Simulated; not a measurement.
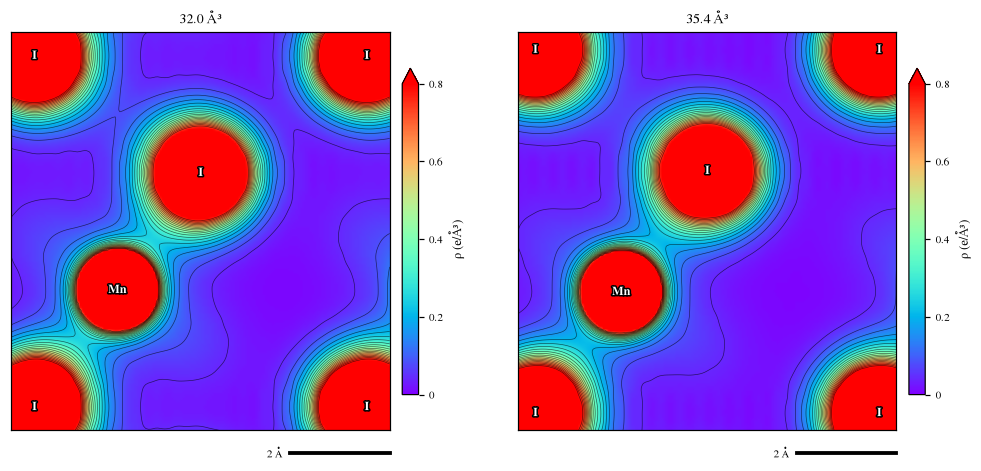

MnI2. The valence pseudo-density of cells scaled evenly to different volumes (given per atom above each panel), on the (110) plane of each (indices in the axes of the cell below), at one length scale and on one colour scale.

Spin-polarised.

These are results of Kohn-Sham DFT of a periodic cell, PBEsol, built-in PAW, not measurements.

The largest cell:

```xyz
3
Lattice="4.2147 0.0000 0.0000 -2.1074 3.6501 0.0000 0.0000 0.0000 6.9097" Properties=species:S:1:pos:R:3 pbc="T T T"
I     2.1074    1.2167    5.1823
I     0.0000    2.4334    1.7274
Mn    0.0000    0.0000    0.0000
```

| volume (Å³/atom) | Mn–I contact in the plane (Å) | ρ at its midpoint (e/Å³) | pressure (GPa) | gap on the mesh (eV) | largest moment (μB) | 
| --- | --- | --- | --- | --- | --- |
| 32.03 | 2.885 | 0.293 | −0.6 | 0.87 | 4.43 | 
| 33.39 | 2.926 | ? | ? | ? | ? | 
| 35.43 | 2.984 | 0.253 | −3.4 | 1.22 | 4.52 | 

### Estimate the missing row, and compare with the calculation.

Over the known rows ln ρ falls by 1.48 per Å of Mn–I distance (the line through the two), which gives 0.276 e/Å³ at 2.926 Å; the calculation gives 0.276 e/Å³. For the pressure, a straight line in volume between the neighbouring rows gives −1.7 GPa; the calculation gives −1.9. For the gap on the mesh, a straight line in volume between the neighbouring rows gives 1.01 eV; the calculation gives 1.03. For the largest moment, a straight line in volume between the neighbouring rows gives 4.47 μB; the calculation gives 4.47.

Timing: 3 timed runs behind this (PBEsol single point; inputs of 3 atoms) took 11 to 13 s of wall time each, on one thread of Intel Xeon at 2.3 GHz. Launch command: `dft run input.yaml --threads 1 --pin off --max-ram 3584MiB --backend cpu --events-out ev --progress --plain --runs-dir out`. The hosts were shared, and the program was a development build.
